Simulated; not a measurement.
A structure file:

```
CELL_PARAMETERS angstrom
3.79943 0.00000 0.00000
0.00000 3.79943 0.00000
0.00000 0.00000 7.95726
ATOMIC_POSITIONS crystal
Ca 0.00000 0.50000 0.16025
Ca 0.50000 0.00000 0.83975
H 0.50000 0.50000 0.00000
H 0.00000 0.00000 0.00000
Br 0.00000 0.50000 0.67563
Br 0.50000 0.00000 0.32437
```

> Before looking at a picture, describe the arrangement of atoms.

The formula is CaHBr. It belongs to space group P4/nmm (No. 129) and has a primitive tetragonal lattice. Among the common structure types it is PbFCl type. It has 6 atoms to the cell (2 Ca, 2 H, 2 Br). Ca bonds to four H and four Br (2.29 Å to H, 2.99 Å to Br). Each H has four Ca in a tetrahedral arrangement at 2.29 Å. The neighbours of Br are four Ca at 2.99 Å. The contacts within bonding distance build CaHBr layers parallel to (001).

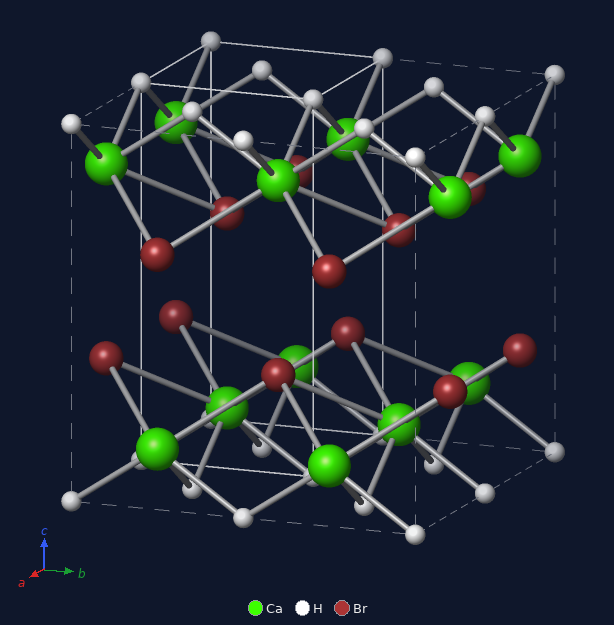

Shown here is a ball-and-stick view of the crystal, taken slightly off an axis. The picture spans 2×2×1 cells, one conventional unit cell being drawn with solid lines. Colours: calcium green, hydrogen white, bromine brown.

The initial geometry was a structure listed in the Materials Project. The final geometry of a relaxation with DFT, PBEsol, plane waves, PAW is shown.

Cost: the PBEsol relaxation behind this (6 atoms in its input) took 9.5 s of wall time on 2 threads of AMD EPYC 7R13 (Zen 3), with a peak memory of 0.63 GiB. Command: `dft run input.yaml --threads 2 --pin off --max-ram 20275MiB --backend cpu --events-out ev --progress --plain --runs-dir out`. The host was shared, so the time is rough. The program was a development build.
